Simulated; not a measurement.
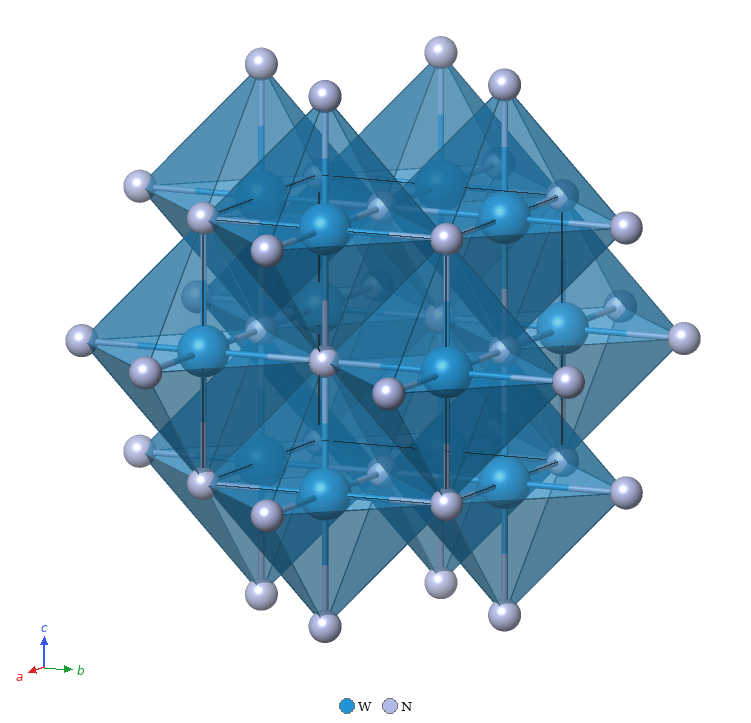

An orthographic polyhedral view of the structure, slightly off an axis. The wireframe shows the conventional unit cell. Some neighbours outside the box are added.

Lattice: a = 4.25 Å, b = 4.25 Å, c = 4.25 Å, α = 90.00°, β = 90.00°, γ = 90.00°.

The composition is W3N4.

State the space group and its number.

Pm-3m (No. 221), with W on 3d, N on 1a and N on 3c.

Give the coordination environment of W.

Each W has six N in an octahedral arrangement at about 2.1 Å. Not all metal-metal contacts are counted.

How do the bonded atoms link up through the crystal?

The bonds build a three-dimensional framework.

What polyhedra appear, and what do they share?

The polyhedra are WN6 octahedra; they share corners and edges.

Provenance: a structure as deposited in the Crystallography Open Database. Earlier steps of the study, as a rule a relaxation of our own, may have changed the cell and positions, so they can lie some per cent off the listed ones. It went into a calculation with the program.

The PBE phonon run behind this took 58 s on 2 threads of Intel Xeon 6975P-C (Granite Rapids), with a peak memory of 1.4 GiB. The command was `dft run input.yaml --threads 2 --pin off --max-ram 6144MiB --backend cpu --events-out ev --progress --plain --runs-dir out`. The host was shared with other jobs. The program was a development build.
